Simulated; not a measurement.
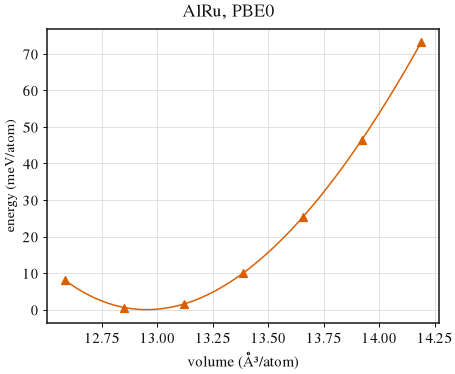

The plot gives the computed energy against volume for AlRu, space group Pm-3m (No. 221).

The given structure:
```
Ru Al
1.0
     2.99160    0.00000    0.00000
     0.00000    2.99160    0.00000
     0.00000    0.00000    2.99160
Ru Al
1 1
Direct
  0.50000 0.50000 0.50000
  0.00000 0.00000 0.00000
```

Method: plane-wave DFT, no spin polarisation; energies at scaled volumes of the given cell, shape and fractions fixed, counted from the fit's minimum, third-order Birch-Murnaghan fit. Level: PBE0.

```
       setting        value
        k mesh        4×4×4
   occupations  Fermi–Dirac
smearing width      0.05 eV
    potentials   built-in PAW
   wave cutoff       420 eV
density cutoff      1680 eV
```

This calculation gives: equilibrium volume 12.95 Å³/atom and bulk modulus 233 GPa.

Now the level changes from PBE0 to PBEsol. The second calculation uses k mesh 9×9×9. Predict the effect.

The equilibrium volume rises from 12.95 to 13.18 Å³/atom (+1.8 %) and the bulk modulus falls from 233 to 220 GPa (−5.6 %).

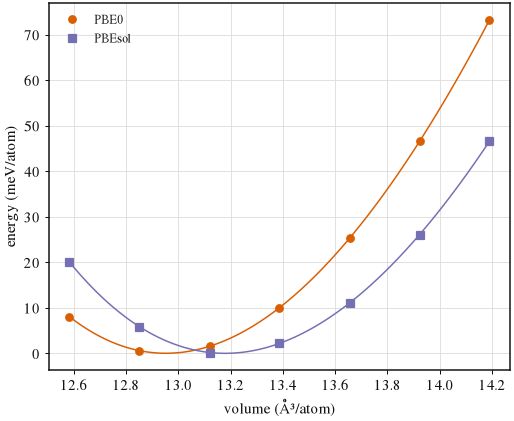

The two results together.

For PBE0, limits of the calculation: coarse k mesh.

V0 and the bulk modulus come from third-order Birch–Murnaghan fits.

Wall-clock times with 2 atoms in the input: PBEsol single point (7 runs), 0.79 to 1.3 s each; PBE0 single point (7 runs), 5.9 to 8.3 s each; PBEsol equation of state, 7 s; PBE0 equation of state, 51 s. They ran on 2 threads of Intel Xeon at 2.7 GHz. The times give a sense of scale, and aren't a controlled comparison. The hosts were shared, so the times are rough. The program was a development build.
